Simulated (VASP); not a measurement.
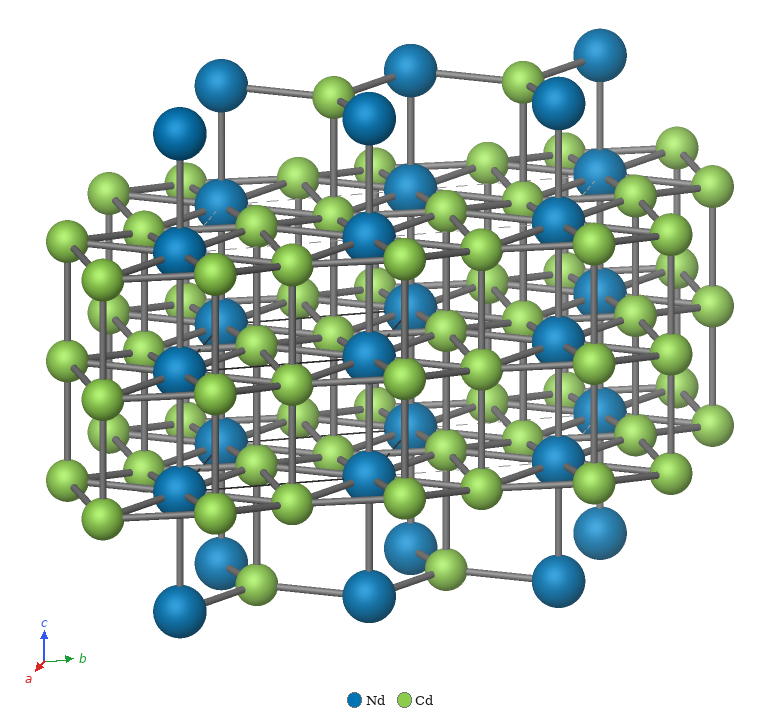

The compound is NdCd₂ (space group P-3m1, No. 164), taken as a cell listed in the Materials Project, as set up for an electronic-structure calculation.

Bonds are taken as Cd–Cd below 3.8 Å, Cd–Nd below 3.6 Å and Nd–Nd below 3.8 Å. The graph is simplified in the usual way: terminal and isolated atoms are pruned, two-connected atoms become edges.

What kind of net remains, and which atoms are its nodes?

Answer. A uninodal 8-connected, three-periodic net: Nd and Cd are 8-connected nodes.

Which named net is it?

Answer. It is the hex net, known from the primitive hexagonal lattice.

Is the net interpenetrated?

Answer. It is a single net, without interpenetration.

How many nodes does the smallest cycle have?

Answer. Three.

Give the point symbol of each node (shortest cycle at each angle).

Answer. Nd and Cd: 3⁶·4¹⁸·5³·6.

The simplified net, drawn on the atoms' positions. Nodes are coloured by element. Edges to nodes outside the piece are drawn as stubs.

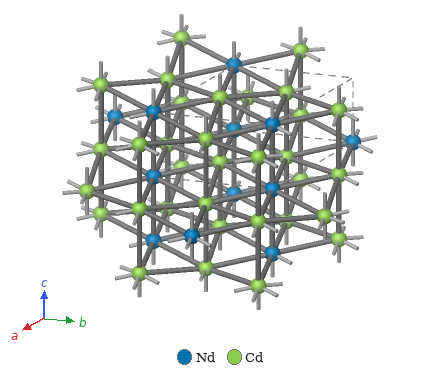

Timing: the PBE single point behind this (3 atoms in its input) took 4.5 min (wall time) on one MPI rank of Intel Xeon 6975P-C (Granite Rapids). Launch command: `mpirun -np 1 vasp_std > vasp.out`. The host was shared with other jobs.
